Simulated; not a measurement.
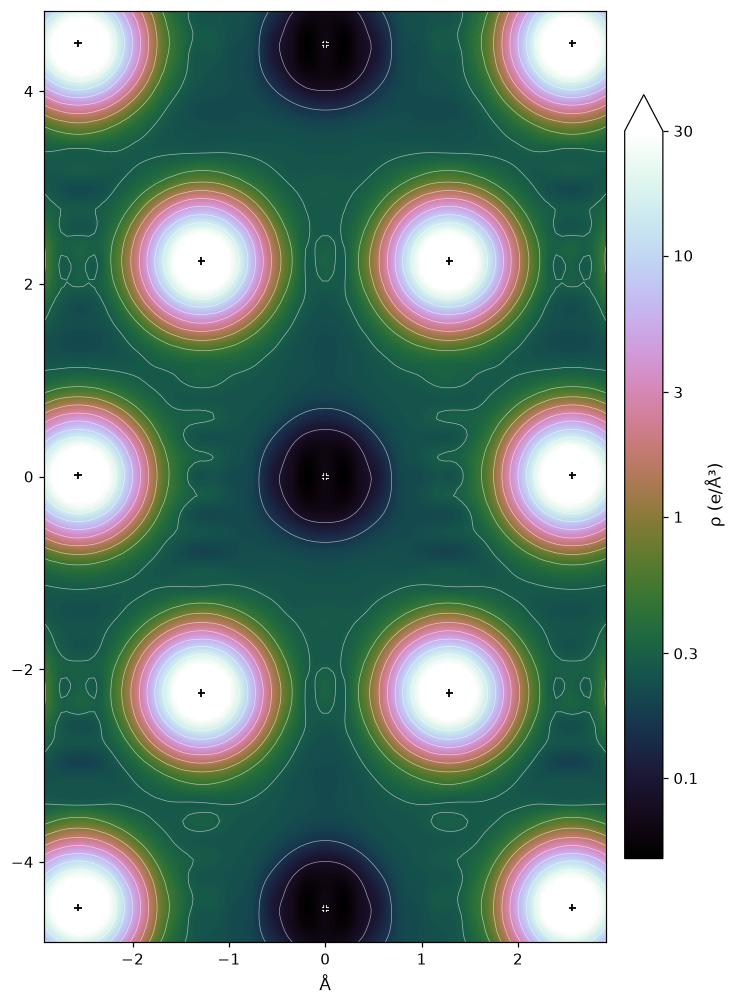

The valence charge density (pseudo) on a plane through atoms (crosses mark nuclei in the plane).

The calculation used DFT r2SCAN, scalar-relativistic, plane waves, PAW.

Candidates:
A. Pt, a = 3.94 Å, b = 3.94 Å, c = 3.94 Å, α = 90.00°, β = 90.00°, γ = 90.00°. Space group Fm-3m.
B. AlCu3, a = 4.19 Å, b = 5.13 Å, c = 8.97 Å, α = 90.00°, β = 90.00°, γ = 90.00°. Space group Pmmn; a cell that goes back to a database of computed crystals (as listed there, or changed since), not necessarily the ambient phase; computed without spin polarisation.

Q: Which system is this?

A: Candidate B: AlCu3 on the (100) plane of the calculation cell, which holds Al and Cu. Cu–Cu (2.57 Å): ρ at the midpoint is about 0.32 e/Å³. Al–Cu (2.57 Å): ρ is about 0.24 e/Å³ halfway.

Time and hardware: of two timed runs behind this, the shorter needed 14 s of wall time and the longer 3.4 min, on 2 threads of Arm Neoverse V2 or Intel Xeon Platinum 8488C (Sapphire Rapids). The hosts were shared, so the times are rough. The program was a development build.
